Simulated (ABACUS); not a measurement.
## Ge: geometry relaxation (part 1 of 3)

System: Ge (I4₁/amd, 2 atoms in the cell).
Method: Kohn-Sham DFT of a periodic cell, AM05, PseudoDojo NC SR 0.4.1 PBEsol standard, no spin polarisation (ABACUS 3.10.1).

The structure derives from a Materials Project entry.

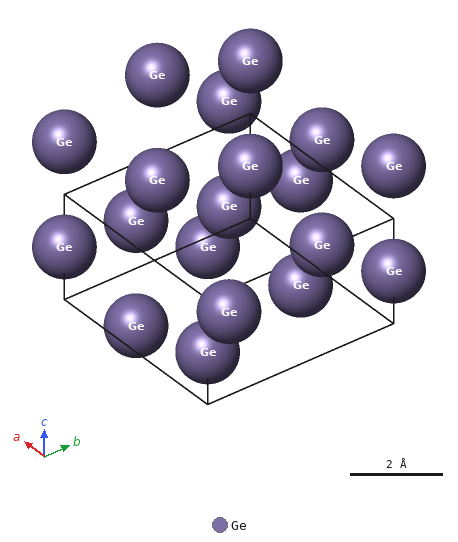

*The input geometry (spheres-only view of the cell 2 times as large as that of the calculation, set on its symmetry axes, repeated 1 × 1 × 2, seen at an oblique angle).*

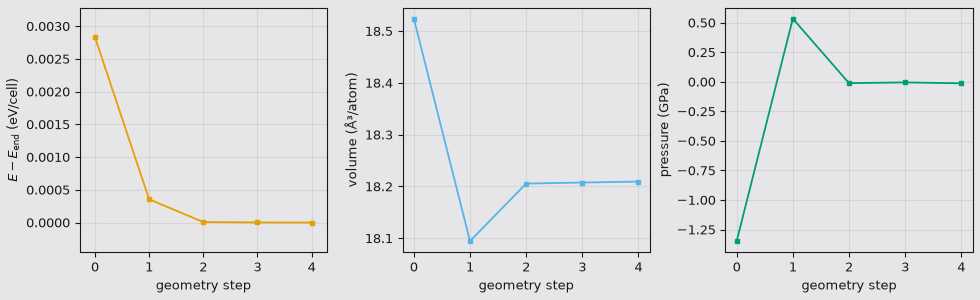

*Progress of the relaxation, step by step (steps are counted from 0).*

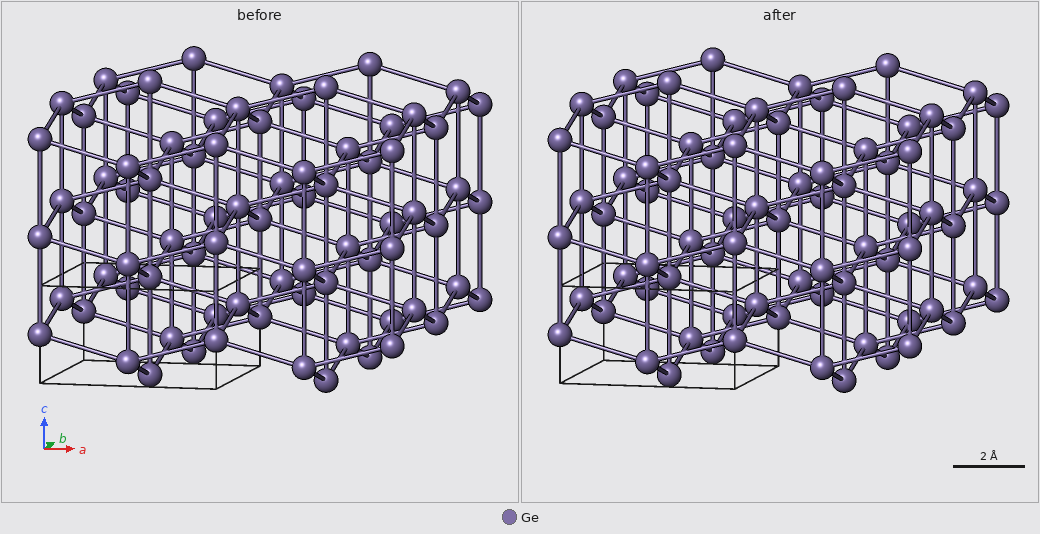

*Before (left) and after (right) the relaxation, at one scale (ball-and-stick view of the cell 2 times as large as that of the calculation, set on its symmetry axes, repeated 2 × 2 × 3, seen slightly off an axis).*

The energy falls by 2.8 meV per cell of the calculation in 4 geometry steps. All forces vanish by symmetry, so only the cell relaxes. The pressure goes from −1.35 to −0.01 GPa. No atom moves by more than 0.005 Å relative to the cell. Cell: a = b 5.149 → 5.114 Å (−0.7 %), c 2.795 → 2.785 Å (−0.3 %). Volume −1.7 %. Among the contacts that change: Ge1–Ge2 2.668 → 2.650 Å, Ge1–Ge1 2.795 → 2.785 Å. The space group stays I4_1/amd (No. 141). (Atoms are counted from 1 in the order of the input.)

The input that produced these results follows, with the program's output.

**Input**
```
INPUT_PARAMETERS
suffix              Ge
calculation         cell-relax
basis_type          pw
pseudo_dir          ./
symmetry            1
dft_functional      GGA_X_AM05+GGA_C_AM05
ecutwfc             79
pseudo_rcut         10
nspin               1
nbands              18
ks_solver           dav
smearing_method     fd
smearing_sigma      0.00367493
scf_thr             1e-08
scf_nmax            100
mixing_type         broyden
mixing_beta         0.7
cal_force           1
cal_stress          1
relax_nmax          60
force_thr_ev        0.01
relax_method        cg
out_stru            1
stress_thr          0.2
kpar                4
```

**File STRU**
```
ATOMIC_SPECIES
Ge 72.6300 Ge.upf

LATTICE_CONSTANT
7.3696306677

LATTICE_VECTORS
-0.6601525502 0.6601525502 0.3583255794
0.6601525502 -0.6601525502 0.3583255794
0.6601525502 0.6601525502 -0.3583255794

ATOMIC_POSITIONS
Cartesian

Ge
0.0
2
0.0000000000 0.0000000000 0.3583255794 1 1 1
0.6601525502 0.0000000000 0.1791627897 1 1 1
```

**File KPT**
```
K_POINTS
0
Gamma
9 9 9 0 0 0
```

Launched with:
```bash
OMP_NUM_THREADS=1 mpirun -np 4 abacus > log
```

**Output**
```
ABACUS v3.10.1

               Atomic-orbital Based Ab-initio Computation at UStc

 ------------------------------------------------------------------------------------

 READING GENERAL INFORMATION
                           global_out_dir = OUT.Ge/
                           global_in_card = INPUT
                               pseudo_dir = ./
                              orbital_dir =
                                    DSIZE = 4
                                    GSIZE = 1

 READING UNITCELL INFORMATION
                                    ntype = 1
                  lattice constant (Bohr) = 7.36963
              lattice constant (Angstrom) = 3.89984

 READING ATOM TYPE 1
                               atom label = Ge
                      L=0, number of zeta = 1
                      L=1, number of zeta = 1
                      L=2, number of zeta = 1
             number of atom for this type = 2

                        TOTAL ATOM NUMBER = 2
CARTESIAN COORDINATES ( UNIT =       7.369630667700 Bohr ).
    atom                   x                   y                   z     mag                  vx                  vy                  vz
tauc_Ge1            0.0000000000        0.0000000000        0.3583255794  0.0000        0.0000000000        0.0000000000        0.0000000000
tauc_Ge2            0.6601525502       -0.0000000000        0.1791627897  0.0000        0.0000000000        0.0000000000        0.0000000000

                          Volume (Bohr^3) = 250.014
                             Volume (A^3) = 37.0481

 Lattice vectors: (Cartesian coordinate: in unit of a_0)
            -0.660153           +0.660153           +0.358326
            +0.660153           -0.660153           +0.358326
            +0.660153           +0.660153           -0.358326
 Reciprocal vectors: (Cartesian coordinate: in unit of 2 pi/a_0)
                   +0           +0.757401            +1.39538
            +0.757401                  +0            +1.39538
            +0.757401           +0.757401                  +0
 The esolver type has been set to : ksdft_pw

                PAO radial cut off (Bohr) = 10

 Read in pseudopotential file is Ge.upf
                     pseudopotential type = NC
          exchange-correlation functional = PBESOL
                 nonlocal core correction = 1
                        valence electrons = 14
                                     lmax = 2
                           number of zeta = 3
                     number of projectors = 6
                           L of projector = 0
                           L of projector = 0
                           L of projector = 1
                           L of projector = 1
                           L of projector = 2
                           L of projector = 2
 XC functional updated to : GGA_X_AM05+GGA_C_AM05
          exchange-correlation functional = GGA_X_AM05+GGA_C_AM05
     initial pseudo atomic orbital number = 18

 SETUP THE ELECTRONS NUMBER
            electron number of element Ge = 14
      total electron number of element Ge = 28
            AUTOSET number of electrons:  = 28
                           occupied bands = 14
                                   NBANDS = 18
                                   NLOCAL = 18

%%%%%%%%%%%%%%%%%%%%%%%%%%%%%%%%%%%%%%%%%%%%%%%%%%%%%%%%%%%%%%%%%%%%%%%%%%%%%%%%%%%%%%%%%%%%%%%%%%%%%%%%%%
 Warning: the number of valence electrons in pseudopotential > 4 for Ge: [Ar] 3d10 4s2 4p2
 Pseudopotentials with additional electrons can yield (more) accurate outcomes, but may be less efficient.
 If you're confident that your chosen pseudopotential is appropriate, you can safely ignore this warning.
%%%%%%%%%%%%%%%%%%%%%%%%%%%%%%%%%%%%%%%%%%%%%%%%%%%%%%%%%%%%%%%%%%%%%%%%%%%%%%%%%%%%%%%%%%%%%%%%%%%%%%%%%%

 SETUP THE PLANE WAVE BASIS
 energy cutoff for charge/potential (unit:Ry) = 316
            fft grid for charge/potential = [ 45, 45, 45 ]
                        fft grid division = [ 1, 1, 1 ]
        big fft grid for charge/potential = [ 45, 45, 45 ]
                                     nbxx = 91125
                                     nrxx = 91125

 SETUP PLANE WAVES FOR CHARGE/POTENTIAL
                    number of plane waves = 23671
                         number of sticks = 905

 PARALLEL PW FOR CHARGE/POTENTIAL
     PROC   COLUMNS(POT)             PW
        1            905          23671
 --------------- sum -------------------
        1            905          23671
                            number of |g| = 1389
                                  max |g| = 433.793
                                  min |g| = 0

----------- Double Check Mixing Parameters Begin ------------
mixing_type: broyden
mixing_beta: 0.7
mixing_gg0: 1
mixing_gg0_min: 0.1
mixing_ndim: 8
----------- Double Check Mixing Parameters End ------------

 LATTICE VECTORS: (CARTESIAN COORDINATE: IN UNIT OF A0)
            -0.660153           +0.660153           +0.358326
            +0.660153           -0.660153           +0.358326
            +0.660153           +0.660153           -0.358326
                       right hand lattice = 1
                                   NORM_A = 1
                                   NORM_B = 1
                                   NORM_C = 1
                           ALPHA (DEGREE) = 97.377
                           BETA  (DEGREE) = 97.377
                           GAMMA (DEGREE) = 138.005

 The lattice vectors have been changed (STRU_SIMPLE.cif)

(for optimal symmetric configuration:)
                             BRAVAIS TYPE = 6
                     BRAVAIS LATTICE NAME = 06. Tetrogonal I (body-centered)
                                    ibrav = 6
                                    IBRAV = 6
                                  BRAVAIS = BODY CENTERED TETROGONAL CELL
                       LATTICE CONSTANT A = 1.32031
                                C/A RATIO = 0.542792
Original cell was already a primitive cell.
                        ROTATION MATRICES = 16
              PURE POINT GROUP OPERATIONS = 8
                   SPACE GROUP OPERATIONS = 16
                                       C2 = 3
                                       C3 = 0
                                       C4 = 0
                                       C6 = 0
                                       S1 = 2
                                       S3 = 0
                                       S4 = 2
                                       S6 = 0
                              POINT GROUP = D_2d
               POINT GROUP IN SPACE GROUP = D_4h

 SETUP K-POINTS
                                    nspin = 1
                   Input type of k points = Monkhorst-Pack(Gamma)
                                   nkstot = 729
                       right hand lattice = 1
(for reciprocal lattice: )
                             BRAVAIS TYPE = 6
                     BRAVAIS LATTICE NAME = 06. Tetrogonal I (body-centered)
                                    ibrav = 6
                       right hand lattice = 1
(for k-lattice: )
                             BRAVAIS TYPE = 6
                     BRAVAIS LATTICE NAME = 06. Tetrogonal I (body-centered)
                                    ibrav = 6
                       right hand lattice = 1
                        ROTATION MATRICES = 16
                               nkstot_ibz = 75
K-POINTS REDUCTION ACCORDING TO SYMMETRY
     IBZ    DIRECT_X    DIRECT_Y    DIRECT_Z  WEIGHT  ibz2bz
       1  0.00000000  0.00000000  0.00000000  0.0014       0
       2 -0.11111111  0.00000000  0.11111111  0.0110       1
       3 -0.22222222  0.00000000  0.22222222  0.0110       2
       4 -0.33333333  0.00000000  0.33333333  0.0110       3
       5 -0.44444444  0.00000000  0.44444444  0.0110       4
       6  0.11111111  0.11111111 -0.22222222  0.0110      10
       7 -0.11111111 -0.22222222  0.33333333  0.0219      11
       8 -0.11111111 -0.33333333  0.44444444  0.0219      12
       9  0.44444444  0.11111111  0.44444444  0.0219      13
      10 -0.11111111  0.44444444 -0.33333333  0.0219      14
      11 -0.33333333  0.11111111  0.22222222  0.0219      15
      12 -0.22222222  0.11111111  0.11111111  0.0219      16
      13 -0.11111111  0.11111111  0.00000000  0.0055      17
      14 -0.22222222 -0.22222222  0.44444444  0.0110      20
      15  0.33333333  0.22222222  0.44444444  0.0219      21
      16  0.44444444  0.22222222  0.33333333  0.0219      22
      17 -0.22222222  0.44444444 -0.22222222  0.0219      23
      18 -0.22222222  0.33333333 -0.11111111  0.0219      24
      19 -0.22222222  0.22222222  0.00000000  0.0055      25
      20  0.33333333  0.33333333  0.33333333  0.0110      30
      21  0.44444444  0.33333333  0.22222222  0.0219      31
      22 -0.44444444  0.33333333  0.11111111  0.0219      32
      23 -0.33333333  0.33333333  0.00000000  0.0055      33
      24  0.44444444  0.44444444  0.11111111  0.0110      40
      25 -0.44444444  0.44444444  0.00000000  0.0055      41
      26 -0.11111111 -0.11111111  0.33333333  0.0110      91
      27 -0.11111111 -0.22222222  0.44444444  0.0219      92
      28  0.44444444  0.11111111  0.33333333  0.0219      93
      29 -0.11111111  0.11111111  0.11111111  0.0055      98
      30  0.22222222  0.22222222  0.44444444  0.0110     101
[... 45 further k points ...]

                               nkstot now = 75
[... K-POINTS DIRECT COORDINATES: 75 rows ...]

           k-point number in this process = 19
       minimum distributed K point number = 18
[... stars of the k points ...]

[... K-POINTS CARTESIAN COORDINATES: 19 rows ...]

[... K-POINTS DIRECT COORDINATES: 19 rows ...]

 SETUP PLANE WAVES FOR WAVE FUNCTIONS
     energy cutoff for wavefunc (unit:Ry) = 79
              fft grid for wave functions = [ 45, 45, 45 ]
                    number of plane waves = 4133
                         number of sticks = 285

 PARALLEL PW FOR WAVE FUNCTIONS
     PROC   COLUMNS(POT)             PW
        1            285           4133
 --------------- sum -------------------
        1            285           4133

 SETUP NONLOCAL PSEUDOPOTENTIALS IN PLANE WAVE BASIS
 Ge non-local projectors:
 projector 1 L=0
 projector 2 L=0
 projector 3 L=1
 projector 4 L=1
 projector 5 L=2
 projector 6 L=2
      TOTAL NUMBER OF NONLOCAL PROJECTORS = 36

 Init Non-Local PseudoPotential table :
 Init Non-Local-Pseudopotential done.

                                     npwx = 2987

 Make real space PAO into reciprocal space.
       max mesh points in Pseudopotential = 1001
     dq(describe PAO in reciprocal space) = 0.01
                                    max q = 1785

 number of pseudo atomic orbitals for Ge is 3
WARNING: norm of atomic wavefunction # 3 of atomic type Ge is 0.99981, renormalized

 -------------------------------------------
 STEP OF RELAXATION : 1
 -------------------------------------------
                                 init_chg = atomic

 PW ALGORITHM --------------- ION=   1  ELEC=   1--------------------------------
 Notice: Threshold on eigenvalues was too large.
 hsover_error=0.28 > DRHO=0.00936494
 Origin diag ethr = 0.01
 New diag ethr = 3.34462e-05
```
